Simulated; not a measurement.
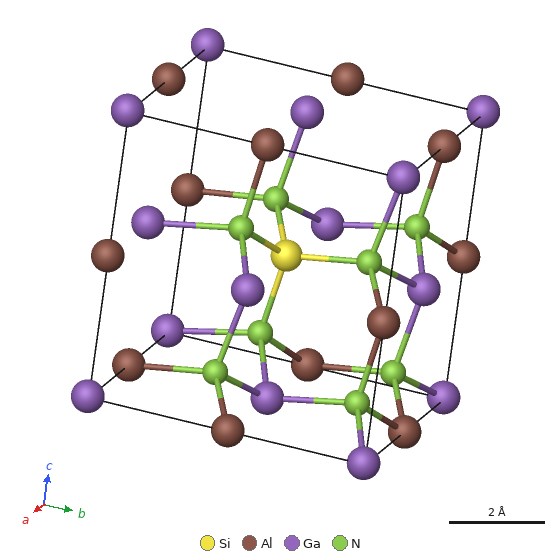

The image is a ball-and-stick drawing of a crystal, viewed slightly off an axis. The lines enclose the supercell; boundary atoms appear with their images. The host is AlGaN2, in a cell of 16 sites, and the cell carries a charge of +1.

> Identify the point defect.

Silicon on an aluminium site (a substitutional impurity). It is bonded to four N in a tetrahedral arrangement at about 1.8 Å.

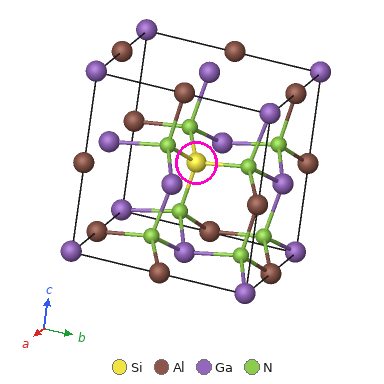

The same cell with a ring at the defect's site.

The atoms were relaxed in the host's cell with DFT PBE, scalar-relativistic, plane waves, PAW.

Timing: the PBE relaxation behind this (16 atoms in its input) took 28 s of wall time on 4 threads of Intel Xeon at 2.7 GHz, with a peak memory of 0.75 GiB. The machine was shared, and the program was a development build.
